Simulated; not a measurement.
Single-point calculation of Ta₉N₈ (part 2 of 2)

Ta₉N₈ (slab, 34 atoms in the cell); DFT PBEsol, scalar-relativistic, plane waves, PAW, no spin polarisation; cutoff 420 eV, 7×6×1 k-mesh, Gaussian smearing of 0.1 eV. The structure derives from an entry of the Crystallography Open Database. It belongs to a series of runs on one base structure; here: (1 1 2) slab cut from the bulk.

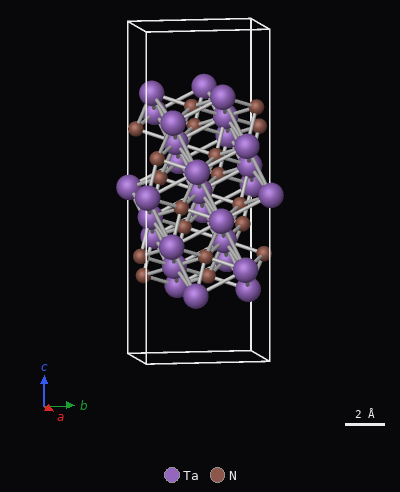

*The structure as given in the input (ball-and-stick view of the cell of the calculation, with the vacuum cut short, seen slightly off an axis). An atom can appear more than once, as a periodic image.*

The program's output, continued:
```
--- Per-component energies (eV) ---
  E_band       = -5036.087722
  E_kinetic    = 8688.272545
  E_local      = -363348.648453  (includes V_loc(G=0)·N_el)
  E_nonlocal   = 1040.524357
  E_hartree    = 177927.567402
  E_xc         = -4859.989438
  E_vxc        = -4887.466620  (∫ρ·V_xc dr)
  E_paw        = -150867.071377  (= ΣΔE_a)
  E_vpaw       = -2383.894915  (= ΣTr[D̂ρ^β])
  E_aug_tail   = 0.003356  (compensation charges beyond the density's cutoff)
  E_efield     = 0.000000  (sawtooth field / dipole correction)
  E_vefield    = 0.000000  (∫n·V_field dr)
  E_ewald      = 148822.061159
  E_core_change = 4.295218  (= ΣΔE_core)
  E_smearing   = -0.086706  (= −TS)
  E_closure    = 0.000000  (closes the sum)
  Σ components = -182593.071937   (vs F -182593.071937, Δ=0.00e0)
--- Forces (eV/Å), atoms counted from 1 ---
  atom   1  Ta    -0.53910898    -0.70950657     2.59708613
  atom   2  Ta     0.53910898    -0.70950657     2.59708613
  atom   3  N      0.61163562     0.30558438    -0.22721211
  atom   4  N     -0.61163562     0.30558438    -0.22721211
  atom   5  Ta     0.73130890     0.57501895    -0.92519029
  atom   6  Ta    -0.73130890     0.57501895    -0.92519029
  atom   7  N     -0.39383069    -0.29974015    -0.54256711
  atom   8  N      0.39383069    -0.29974015    -0.54256711
  atom   9  Ta    -0.26577771     0.43930929    -1.40510715
  atom  10  Ta     0.26577771     0.43930929    -1.40510715
  atom  11  N     -0.09748467    -0.11440888     0.26640966
  atom  12  N      0.09748467    -0.11440888     0.26640966
  atom  13  Ta     0.12918599    -0.03458144     0.05537857
  atom  14  Ta    -0.12918599    -0.03458144     0.05537857
  atom  15  N     -0.02180594    -0.05838052     0.09292140
  atom  16  N      0.02180594    -0.05838052     0.09292140
  atom  17  Ta    -0.00000039    -0.00000026     0.00000011
  atom  18  Ta     0.00000039    -0.00000026     0.00000011
  atom  19  N     -0.02180611     0.05838069    -0.09292162
  atom  20  N      0.02180611     0.05838069    -0.09292162
  atom  21  Ta    -0.12918556     0.03458170    -0.05537831
  atom  22  Ta     0.12918556     0.03458170    -0.05537831
  atom  23  N     -0.09748446     0.11440891    -0.26640954
  atom  24  N      0.09748446     0.11440891    -0.26640954
  atom  25  Ta     0.26577779    -0.43930936     1.40510661
  atom  26  Ta    -0.26577779    -0.43930936     1.40510661
  atom  27  N     -0.39383085     0.29974017     0.54256704
  atom  28  N      0.39383085     0.29974017     0.54256704
  atom  29  Ta    -0.73130916    -0.57501878     0.92518999
  atom  30  Ta     0.73130916    -0.57501878     0.92518999
  atom  31  N      0.61163577    -0.30558425     0.22721206
  atom  32  N     -0.61163577    -0.30558425     0.22721206
  atom  33  Ta     0.53910907     0.70950628    -2.59708610
  atom  34  Ta    -0.53910907     0.70950628    -2.59708610
  max |Σ_I F_I| component: 1.35e-6 eV/Å
--- Stress (GPa, compression-positive) ---
       -3.402381       0.000000      -0.000000
        0.000000      -5.921329       0.149719
       -0.000000       0.149719      -3.157076
  P = ⅓ Tr σ = -4.1603 GPa (-41.603 kbar)
--- Band table (eV; the first three rows and the last of 16) ---
  k-point 0: bands = ["-61.4796", "-61.4796", "-61.4778", "-61.4778", "-61.0149", "-60.9778", "-60.9683", "-60.9449", "-60.9293", "-60.9178", "-60.9129", "-60.9125", "-60.8966", "-60.8954", "-60.7959", "-60.7959", "-60.7891", "-60.7889", "-28.2805", "-28.2725", "-28.2670", "-28.2448", "-28.2442", "-28.1548", "-28.1433", "-28.1192", "-28.0718", "-28.0511", "-28.0215", "-28.0212", "-27.9643", "-27.9567", "-27.9462", "-27.9070", "-27.9050", "-27.8899", "-27.8749", "-27.8665", "-27.8590", "-27.8556",
      "-27.8198", "-27.7312", "-27.6689", "-27.6688", "-27.6476", "-27.6264", "-27.5931", "-27.5903", "-27.5822", "-27.5299", "-27.4993", "-27.4690", "-27.4312", "-27.4201", "-27.4176", "-27.4084", "-27.3367", "-27.3205", "-27.3185", "-27.3170", "-27.3055", "-27.2748", "-27.2414", "-27.2039", "-27.1941", "-27.1740", "-27.1493", "-27.1152", "-27.1051", "-27.0737", "-27.0659", "-27.0265", "-10.1203", "-9.4388", "-8.7649", "-8.6433", "-8.3642", "-8.2739", "-8.2122", "-8.1390",
      "-8.0497", "-8.0014", "-7.9054", "-7.6376", "-7.5294", "-7.4803", "-7.3586", "-7.1933", "-1.7234", "-1.5069", "-0.7869", "-0.6612", "-0.1924", "0.0875", "0.1915", "0.2222", "0.2337", "0.3524", "0.4279", "0.5594", "0.5616", "0.5950", "0.6505", "0.9226", "0.9825", "1.1962", "1.1972", "1.3332", "1.3617", "1.6627", "1.6759", "1.7084", "1.7345", "1.9597", "2.0456", "2.1578", "2.2824", "2.3052", "2.3182", "2.3503",
      "2.5782", "2.5993", "2.6999", "2.7162", "2.7607", "2.7960", "2.8627", "2.9032", "3.0547", "3.2110", "3.2314", "3.3202", "3.7125", "3.8047", "3.9430", "3.9546", "4.2504", "4.6856", "4.8018", "5.3639", "5.4259", "5.7632", "5.9383", "6.1729", "6.2023", "6.2435", "6.3025", "6.5122", "6.5845", "6.7090", "6.7283", "6.8029", "6.8761", "7.1089", "7.2123", "7.2133", "7.2205", "7.2637", "7.4355", "7.4660",
      "7.6502", "7.7689", "7.7719", "7.8371", "7.8690", "7.9362", "8.1501", "8.3352", "8.3653", "8.4431", "8.4764", "8.6010", "8.7235", "8.7633", "9.0181", "9.0723", "9.1973", "9.2001", "9.2493", "9.4015", "9.8177", "9.8190", "9.9461", "9.9698", "9.9925", "10.2001", "10.3374", "10.3445", "10.3969", "10.4881", "10.5240"]
  k-point 1: bands = ["-61.4795", "-61.4795", "-61.4779", "-61.4779", "-61.0128", "-60.9808", "-60.9671", "-60.9472", "-60.9281", "-60.9182", "-60.9150", "-60.9075", "-60.9006", "-60.8935", "-60.7954", "-60.7953", "-60.7894", "-60.7893", "-28.2737", "-28.2710", "-28.2618", "-28.2457", "-28.2420", "-28.1488", "-28.1311", "-28.1198", "-28.0708", "-28.0479", "-28.0464", "-27.9859", "-27.9700", "-27.9631", "-27.9453", "-27.9151", "-27.9043", "-27.8894", "-27.8893", "-27.8605", "-27.8493", "-27.8318",
      "-27.8210", "-27.7472", "-27.6776", "-27.6664", "-27.6476", "-27.6453", "-27.6137", "-27.6055", "-27.5720", "-27.5425", "-27.5133", "-27.4746", "-27.4391", "-27.4303", "-27.4041", "-27.4015", "-27.3426", "-27.3182", "-27.3159", "-27.2969", "-27.2870", "-27.2757", "-27.2422", "-27.2040", "-27.1937", "-27.1698", "-27.1460", "-27.1126", "-27.1040", "-27.0732", "-27.0689", "-27.0303", "-10.0173", "-9.3549", "-8.6946", "-8.5991", "-8.4611", "-8.3194", "-8.1946", "-8.1593",
      "-8.1041", "-8.0432", "-7.9021", "-7.6802", "-7.5427", "-7.5152", "-7.4092", "-7.2680", "-1.5184", "-1.3794", "-0.6316", "-0.5398", "-0.0611", "0.0421", "0.0758", "0.2200", "0.2480", "0.3134", "0.3806", "0.5022", "0.6517", "0.6702", "0.7596", "0.8559", "0.9766", "1.1411", "1.2000", "1.2550", "1.4030", "1.5787", "1.5941", "1.6673", "1.7429", "1.8391", "1.9873", "2.0482", "2.1063", "2.2669", "2.3695", "2.3981",
      "2.4586", "2.4873", "2.5988", "2.6168", "2.6881", "2.8686", "2.9090", "2.9847", "3.1164", "3.2009", "3.2810", "3.3813", "3.6604", "3.8177", "3.8774", "3.9609", "4.3829", "4.6027", "4.8345", "5.4654", "5.7328", "5.7390", "6.0345", "6.0612", "6.2211", "6.2251", "6.2913", "6.5746", "6.5838", "6.6527", "6.6921", "6.8731", "7.0396", "7.1431", "7.2203", "7.2520", "7.3341", "7.3708", "7.3801", "7.4693",
      "7.5706", "7.7488", "7.8440", "7.9138", "7.9385", "8.0364", "8.0809", "8.2768", "8.3114", "8.3439", "8.5103", "8.5214", "8.7743", "8.8308", "8.9409", "9.0081", "9.0218", "9.2413", "9.3244", "9.4150", "9.6454", "9.7258", "9.8273", "9.9222", "10.0182", "10.0874", "10.3228", "10.3617", "10.5143", "10.6575", "10.6698"]
  k-point 2: bands = ["-61.4792", "-61.4792", "-61.4783", "-61.4783", "-61.0067", "-60.9884", "-60.9636", "-60.9525", "-60.9252", "-60.9195", "-60.9143", "-60.9061", "-60.9014", "-60.8937", "-60.7940", "-60.7939", "-60.7906", "-60.7904", "-28.2670", "-28.2608", "-28.2581", "-28.2479", "-28.2255", "-28.1579", "-28.1322", "-28.0887", "-28.0593", "-28.0401", "-28.0284", "-27.9814", "-27.9757", "-27.9752", "-27.9473", "-27.9139", "-27.9040", "-27.8861", "-27.8705", "-27.8608", "-27.8562", "-27.8212",
      "-27.8197", "-27.7978", "-27.6950", "-27.6832", "-27.6602", "-27.6527", "-27.6258", "-27.6238", "-27.5581", "-27.5526", "-27.5342", "-27.5112", "-27.4355", "-27.4265", "-27.3942", "-27.3919", "-27.3567", "-27.3451", "-27.3089", "-27.2874", "-27.2617", "-27.2324", "-27.2319", "-27.2045", "-27.2022", "-27.1651", "-27.1365", "-27.1128", "-27.0995", "-27.0772", "-27.0674", "-27.0406", "-9.7265", "-9.1194", "-8.8391", "-8.4969", "-8.4851", "-8.4332", "-8.2743", "-8.1881",
      "-8.0975", "-8.0767", "-7.9623", "-7.7923", "-7.5791", "-7.5509", "-7.5207", "-7.4187", "-1.0287", "-0.9765", "-0.2957", "-0.1993", "-0.1189", "-0.1012", "0.0367", "0.2064", "0.3002", "0.3299", "0.4126", "0.4312", "0.6699", "0.8089", "0.8482", "0.8994", "0.9068", "0.9703", "1.0954", "1.0974", "1.2414", "1.2919", "1.4638", "1.5305", "1.7399", "1.8075", "1.8265", "1.8435", "2.0255", "2.1210", "2.2288", "2.2944",
      "2.3496", "2.3888", "2.5942", "2.6325", "2.7747", "2.8743", "2.9608", "3.0482", "3.1087", "3.2680", "3.4002", "3.4297", "3.4519", "3.6424", "3.7616", "4.1200", "4.4324", "4.8247", "5.1250", "5.5235", "5.6167", "5.8327", "6.0135", "6.0705", "6.2180", "6.4249", "6.5592", "6.6137", "6.6864", "6.7773", "6.8789", "6.9176", "6.9241", "7.0638", "7.1378", "7.3535", "7.4223", "7.4573", "7.4656", "7.5617",
      "7.5873", "7.6579", "7.8679", "7.8856", "7.9775", "8.1551", "8.2451", "8.3069", "8.3137", "8.3999", "8.5241", "8.5866", "8.5904", "8.8655", "8.9012", "8.9743", "9.0521", "9.0926", "9.2220", "9.2308", "9.4286", "9.5588", "9.6902", "9.7078", "9.9528", "9.9632", "10.1369", "10.2364", "10.4577", "10.5380", "10.6832"]
  k-point 15: bands = ["-61.4780", "-61.4780", "-61.4780", "-61.4780", "-60.9668", "-60.9668", "-60.9487", "-60.9487", "-60.9396", "-60.9396", "-60.9199", "-60.9199", "-60.9045", "-60.9045", "-60.7965", "-60.7965", "-60.7963", "-60.7963", "-28.3295", "-28.3295", "-28.2984", "-28.2984", "-28.1582", "-28.1582", "-28.0637", "-28.0637", "-28.0250", "-28.0250", "-27.9699", "-27.9699", "-27.9536", "-27.9536", "-27.9039", "-27.9039", "-27.8970", "-27.8970", "-27.8600", "-27.8600", "-27.8431", "-27.8431",
      "-27.8101", "-27.8101", "-27.7169", "-27.7169", "-27.6574", "-27.6574", "-27.5628", "-27.5628", "-27.4806", "-27.4806", "-27.4590", "-27.4590", "-27.3899", "-27.3899", "-27.3715", "-27.3715", "-27.3319", "-27.3319", "-27.3045", "-27.3045", "-27.2542", "-27.2542", "-27.2407", "-27.2407", "-27.2305", "-27.2305", "-27.1935", "-27.1935", "-27.1721", "-27.1721", "-27.1537", "-27.1537", "-8.8303", "-8.8303", "-8.7567", "-8.7567", "-8.5814", "-8.5814", "-8.4647", "-8.4647",
      "-8.3243", "-8.3243", "-7.9457", "-7.9457", "-7.5377", "-7.5377", "-7.2630", "-7.2630", "-1.3467", "-1.3467", "-0.4299", "-0.4299", "-0.2389", "-0.2389", "-0.0158", "-0.0158", "0.0532", "0.0532", "0.3574", "0.3574", "0.4254", "0.4254", "1.0267", "1.0267", "1.2231", "1.2231", "1.3448", "1.3448", "1.6953", "1.6953", "1.8165", "1.8165", "2.0330", "2.0330", "2.2229", "2.2229", "2.3269", "2.3269", "2.4890", "2.4890",
      "2.6343", "2.6343", "2.7748", "2.7748", "2.9502", "2.9502", "3.1210", "3.1210", "3.2687", "3.2687", "3.3545", "3.3545", "3.5166", "3.5166", "3.9771", "3.9771", "4.2222", "4.2222", "5.0302", "5.0302", "5.3794", "5.3794", "5.4972", "5.4972", "5.7523", "5.7523", "5.9106", "5.9106", "6.0993", "6.0993", "6.3121", "6.3121", "6.4606", "6.4606", "6.7144", "6.7144", "6.8817", "6.8817", "7.3622", "7.3622",
      "7.5304", "7.5304", "7.9100", "7.9100", "8.2204", "8.2204", "8.3670", "8.3670", "8.3904", "8.3904", "8.7424", "8.7424", "9.1284", "9.1284", "9.2089", "9.2089", "9.6882", "9.6882", "9.8054", "9.8054", "9.9514", "9.9514", "10.2140", "10.2140", "10.4676", "10.4676", "10.6945", "10.6945", "10.8300", "10.8300", "10.9750"]
```

Summary:

| quantity | value |
| --- | --- |
| outcome | converged |
| electrons treated | 314 |
| free energy | −182593.0719 eV |
| work function, top face | 3.63 eV |
| work function, bottom face | 3.63 eV |
| Fermi energy | 7.281 eV |
| gap on the k-point mesh | none (metallic) |
| work function (upper face) | 3.63 eV |
| largest force (length of the vector) | 2.746 eV/Å |
| hardware | 4 threads of Arm Neoverse N1, 24 GiB of memory available, shared host |
| wall time | 4.7 min (CPU time 18 min) |
| peak memory | 3.9 GiB |

Remarks:

The program warns: the exchange-correlation potential is rough where the density is thin. Spin–orbit coupling is left out, which matters for Ta.
